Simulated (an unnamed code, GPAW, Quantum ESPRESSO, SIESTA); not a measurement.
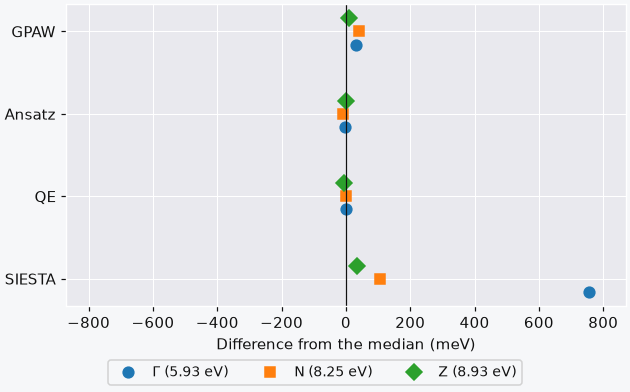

Lowest conduction level at each named k point, counted from the valence-band top at Γ, for SiO2, space group I-42d, 6 atoms in the primitive cell; a = 4.955 Å, c = 7.311 Å (tetragonal axes). Four programs ran PBE (no spin polarisation, no spin-orbit coupling) on the same cell and 8×8×8 k mesh. The plot shows each result less the median of the plane-wave runs, which the legend gives. In reduced coordinates of the cell that was run, N is (0, 0.5, 0) and Z is (0.5, 0.5, −0.5). The cell is at 4 GPa in the unnamed code.

**What spread should one expect between these programs?**

The plane-wave programs (unnamed code, Quantum ESPRESSO and GPAW) agree within 50 meV at these points. SIESTA departs by up to +756 meV (at Γ).

| program | kind | valence electrons | Γ (eV) | N (eV) | Z (eV) |
| --- | --- | --- | --- | --- | --- |
| SIESTA | local basis | 32 | 6.683 | 8.358 | 8.965 |
| Quantum ESPRESSO | plane waves | 32 | 5.927 | 8.253 | 8.927 |
| unnamed code | plane waves | 32 | 5.925 | 8.244 | 8.932 |
| GPAW | plane waves | 32 | 5.957 | 8.293 | 8.941 |

Settings. PseudoDojo 0.4 standard (PBE files), DZP (energy shift 0.003 Ry) basis, Fermi-Dirac smearing of 0.05 eV (SIESTA). SSSP 1.3 efficiency PBE, 748 eV cutoff, Fermi-Dirac smearing of 0.05 eV (Quantum ESPRESSO 7.5). Unnamed-code PAW, 420 eV cutoff, Fermi-Dirac smearing of 0.05 eV (unnamed code). GPAW PAW data sets (gpaw-data 1.2.1), 800 eV cutoff, Fermi-Dirac smearing of 0.05 eV (GPAW 26.7.0).

LDA, GGA and most meta-GGA functionals understate gaps. The usual form of SiO2 is α-quartz. SIESTA: the basis of atomic orbitals isn't converged, which shifts gaps and empty levels.

Wall time with 6 atoms in the input: PBE single point in the unnamed code, 7.7 s on 2 threads. Time covers all that its run computed. The hosts were shared, so the times are rough. The unnamed code was a development build.
